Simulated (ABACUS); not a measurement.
# Energy of Si along an even scaling of the cell

System: Si (4 atoms in the cell).
Method: Kohn-Sham DFT of a periodic cell, PBEsol, PseudoDojo NC SR 0.4.1 PBEsol standard, no spin polarisation (ABACUS 3.10.1).

The 7 runs differ only in the geometry, by an even scaling of the cell at fixed fractional positions. The structure derives from a Materials Project entry.

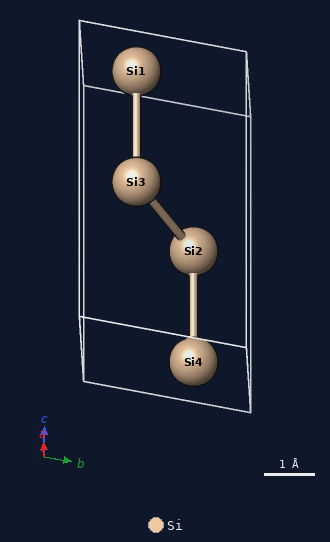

Figure 1. The structure of run 4 (ball-and-stick view of the cell of the calculation, seen at an oblique angle; atoms are numbered from 1 in the order of the input). An atom can appear more than once, as a periodic image.

### The input of run 4
```
INPUT_PARAMETERS
suffix              Si
calculation         scf
basis_type          pw
pseudo_dir          ./
symmetry            1
dft_functional      pbesol
ecutwfc             36
pseudo_rcut         7
nspin               1
nbands              12
ks_solver           dav
smearing_method     fd
smearing_sigma      0.00367493
scf_thr             1e-08
scf_nmax            100
mixing_type         broyden
mixing_beta         0.7
cal_force           1
cal_stress          1
kpar                4
```

### File STRU of run 4
```
ATOMIC_SPECIES
Si 28.0850 Si.upf

LATTICE_CONSTANT
1.8897261246

LATTICE_VECTORS
3.8313174605 0.0000000000 0.0000000000
-1.9156587303 3.3180182508 0.0000000000
0.0000000000 0.0000000000 6.3326220002

ATOMIC_POSITIONS
Direct

Si
0.0
4
0.6666666667 0.3333333333 0.9369905000 1 1 1
0.3333333333 0.6666666667 0.4369905000 1 1 1
0.6666666667 0.3333333333 0.5630095000 1 1 1
0.3333333333 0.6666666667 0.0630095000 1 1 1
```

### File KPT of run 4
```
K_POINTS
0
Gamma
8 8 4 0 0 0
```

Command:
```bash
OMP_NUM_THREADS=1 mpirun -np 4 abacus > log
```

Lattice vectors (Å) and fractional positions of run 4:
```
   3.831317    0.000000    0.000000
  -1.915659    3.318018    0.000000
   0.000000    0.000000    6.332622
Si  0.666667  0.333333  0.936990
Si  0.333333  0.666667  0.436990
Si  0.666667  0.333333  0.563010
Si  0.333333  0.666667  0.063009
```

Run 5 differs from it as follows:
```diff
-3.8313174605 0.0000000000 0.0000000000
--1.9156587303 3.3180182508 0.0000000000
-0.0000000000 0.0000000000 6.3326220002
+3.8566911633 0.0000000000 0.0000000000
+-1.9283455817 3.3399925220 0.0000000000
+0.0000000000 0.0000000000 6.3745611165
```

### Results, with one run withheld

```csv
run,volume per atom (Å³),"free energy per atom, from the lowest run given (meV)",pressure (GPa),gap on the mesh (eV)
1,18.918,18.77,5.85,0.16
2,19.321,7.06,3.48,0.21
3,19.723,0.99,1.35,0.26
4,20.126,0.00,−0.57,0.30
5,20.528,?,?,?
6,20.931,11.32,−3.85,0.38
7,21.333,22.74,−5.25,0.42
```

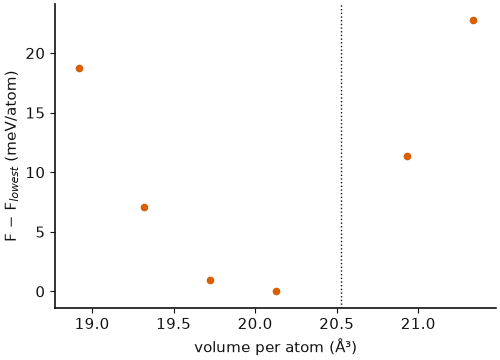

Figure 2. Free energy per atom of the runs given; the dotted line marks run 5.

Fit the runs given and predict run 5.

A cubic polynomial in V^(−2/3) (the Birch–Murnaghan form), fitted to the 6 runs given, misses them by at most 0.01 meV per atom. With x = V^(−2/3) − 0.13559 Å⁻², it reads F = −0.19582 − 146.16 x + 7.1186e+05 x² + 4.0035e+05 x³ (meV per atom). At run 5 it gives 3.59 meV per atom, and the run itself gives 3.60. The slope of the fit gives a pressure −dF/dV of −2.28 GPa there, and the run prints −2.30 GPa. The fit has its minimum at 20.006 Å³ per atom, where V d²F/dV² gives 93.3 GPa. Cell shape and fractional positions are held, so this is the stiffness under even scaling; the relaxed bulk modulus wasn't computed. The gap on the mesh goes, without turning, from 0.16 eV in run 1 to 0.42 eV in run 7; run 5 has 0.34 eV. These are gaps of this functional on this mesh, which can miss the band edges; they aren't the measured gap.

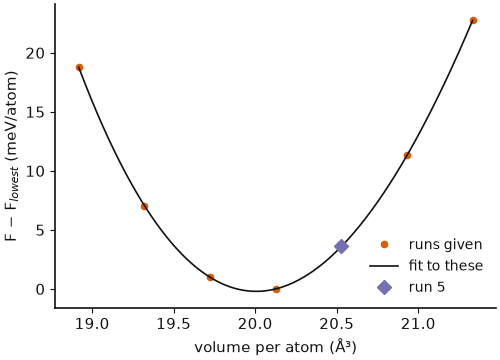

Figure 3. The fit and the withheld run.

### Some lines of the output (run 5)
```
[...]
                          Volume (Bohr^3) = 554.124
                             Volume (A^3) = 82.1127
 E_Fermi        0.4382997627         5.9633742043
 E_Fermi        0.4576659513         6.2268647187
 E_Fermi        0.4650862286         6.3278227697
 E_Fermi        0.4646482377         6.3218635983
 E_Fermi        0.4650825278         6.3277724179
 E_Fermi        0.4650770344         6.3276976763
 E_KS(sigma->0) -33.8479277391       -460.5246827434
 E_Fermi        0.4650679515         6.3275740973
 final etot is -460.52483426 eV
 EFERMI = 6.3275740973 eV
 TOTAL-PRESSURE: -22.996999 KBAR
 !FINAL_ETOT_IS -460.5248342581173802 eV
```

Run times: 7 timed runs behind this (PBEsol equation of state; inputs of 4 atoms) needed 3.3 to 7.5 s of wall time each (median 5.4 s), on 4 MPI ranks of Intel Xeon Platinum 8488C (Sapphire Rapids). The hosts were shared, so the times are rough.
